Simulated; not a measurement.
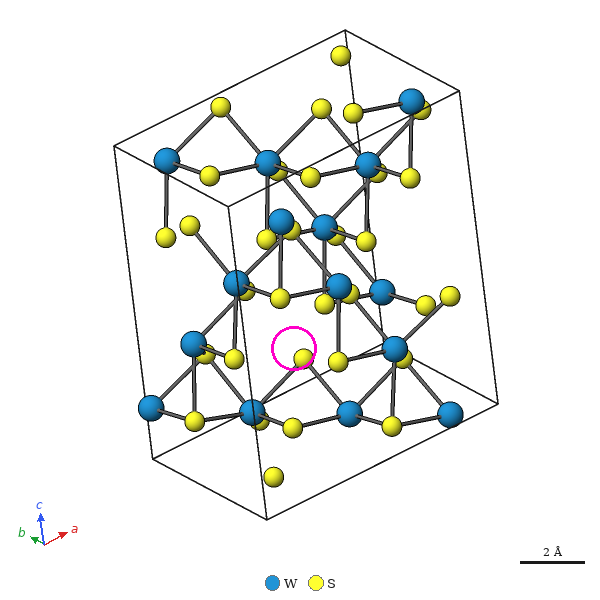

Ball-and-stick model, viewed slightly off an axis. Lines trace the edges of the supercell. The host is WS$_{2}$, in a cell of 39 sites, and the cell carries a charge of -1. A ring marks the defect's site.

**Identify the point defect.**

A tungsten vacancy. Around the empty site lie six S at about 2.4 to 2.5 Å.

Computational set-up: DFT PBE, scalar-relativistic, plane waves, PAW, 420 eV cutoff, a 2×2×2 grid in reciprocal space, Gaussian smearing of 0.01 eV, collinear spins.

**Does a spin moment come with the defect?**

Yes, 1.0 μB in the cell.

The atoms were relaxed in the host's cell with the program, DFT PBE, scalar-relativistic, plane waves, PAW.

Cost: the PBE relaxation behind this (38 atoms in its input) took 11 min of wall time on 4 threads of Arm Neoverse V1, with a peak memory of 3.6 GiB. The machine was shared, and the program was a development build.
